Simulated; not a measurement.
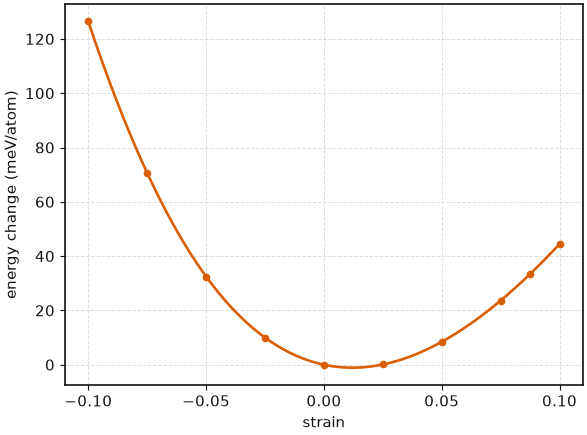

The plot gives the computed energy change against strain for Ca₃GeN, space group Pm-3m (No. 221).

The given structure:
```
CELL_PARAMETERS angstrom
4.75730 0.00000 0.00000
0.00000 4.75730 0.00000
0.00000 0.00000 4.75730
ATOMIC_POSITIONS crystal
Ca 0.00000 0.50000 0.50000
Ca 0.50000 0.00000 0.50000
Ca 0.50000 0.50000 0.00000
Ge 0.00000 0.00000 0.00000
N 0.50000 0.50000 0.50000
```

Computed with an electronic-structure code: homogeneous strain of a crystal along one Voigt pattern with engineering shear, fractional coordinates fixed, by plane-wave density functional theory with PAW datasets, free energies less that of the undisturbed cell, pressure positive in compression; scalar-relativistic. Level: r2SCAN, no spin polarisation.

wave cutoff 500 eV; k mesh 10×10×10; occupations Gaussian; smearing width 0.15 eV; k shift (0, 0, 0) (mesh steps); start as given; strain pattern (1, 0, 0, 0, 0, 0) (xx yy zz yz xz xy with engineering shear).

From this curve and the settings, what does the calculation give for the tensile stress summed over the strain pattern and pressure at the same points?

The tensile stress summed over the strain pattern rises from −19.3 GPa at strain −0.1000 to 6.9 GPa at 0.1000, and changes sign near 0.013. The pressure falls from 10.7 GPa at strain −0.1000 to −3.2 GPa at 0.1000, and changes sign near 0.023.

| strain | tensile stress summed over the strain pattern (GPa) | pressure (GPa) |
| --- | --- | --- |
| −0.1000 | −19.3 | 10.7 |
| −0.0750 | −14.0 | 7.9 |
| −0.0500 | −8.9 | 5.4 |
| −0.0250 | −4.7 | 3.2 |
| 0.0000 | −1.4 | 1.4 |
| 0.0250 | 1.3 | −0.1 |
| 0.0500 | 3.6 | −1.4 |
| 0.0750 | 5.4 | −2.4 |
| 0.0875 | 6.2 | −2.9 |
| 0.1000 | 6.9 | −3.2 |

Caveats: no spin polarisation, a magnetic state may lie lower; reference crystal is not relaxed.

Timing: 10 of the runs behind this (r2SCAN single point; inputs of 5 atoms) needed 27 to 76 s of wall time each (median 60 s), on one thread of Arm Neoverse V1 or Arm Neoverse V2. Launch command: `dft run input.yaml --threads 1 --pin off --max-ram 2560MiB --backend cpu --events-out ev --progress --plain --runs-dir out`. The hosts were shared with other jobs. The program was a development build.
